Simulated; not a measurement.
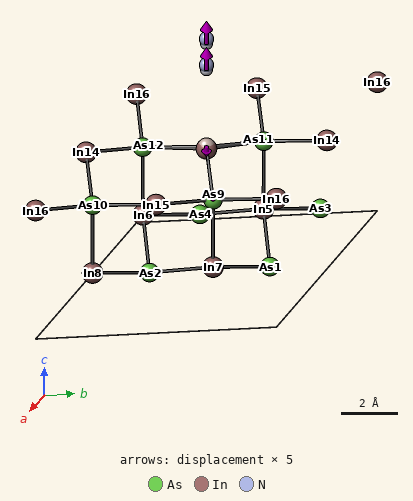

This is a constrained relaxation of a slab of composition In4As4N (cut from the F-43m phase). The starting structure is drawn faded, the final one solid; purple arrows show the displacements, 5 times their true length.

The picture is a ball-and-stick view of the cell of the calculation, outlined in the plane, without the vacuum (origin shifted), seen from a free direction.

Case: 1 N2 a cell, upright, over a top In site. The slab is the (1 1 1) face of InAs with N2 on it. 8 atoms are held fixed.

Computed with DFT PBE+D3(BJ), scalar-relativistic, plane waves, PAW. Settings: plane-wave cutoff 420 eV; k-point mesh 3 × 3 × 1; occupations gaussian; smearing width 0.1 eV; no spin polarisation; dipole correction; atoms relaxed in a fixed cell; force threshold 0.04 eV/Å; at most 100 steps.

Atoms of which element are displaced furthest, and by how much?

Answer. Nitrogen: up to 0.19 Å, against 0.09 Å for indium.

What did the optimiser do to the structure, and how much energy did it gain?

Answer. Over 1 accepted move (2 points after the start) the energy falls by 9.4 meV per cell of the calculation. Largest force component left free by the constraints: 0.33 eV/Å at the start, 0.035 eV/Å at the end. 1 step only repeated the SCF at the same geometry. An N atom moves most: 0.19 Å along the normal (+c). Largest moves by element: N 0.19 Å, In 0.09 Å, As 0.02 Å. The lattice vectors keep their values. Some distances before and after: As–In 2.857 → 2.845 Å. Bond angles that change, for instance: In–As–In 105.0° → 102.8°.

Time and hardware: the PBE+D3(BJ) relaxation behind this (18 atoms in its input) needed 31 s (wall time) on 4 threads of Intel Xeon 6975P-C (Granite Rapids), with a peak memory of 2.9 GiB. Command: `dft run input.yaml --threads 4 --pin off --max-ram 10240MiB --backend cpu --events-out ev --progress --plain --runs-dir out`. The host was shared, so the time is rough. The program was a development build.
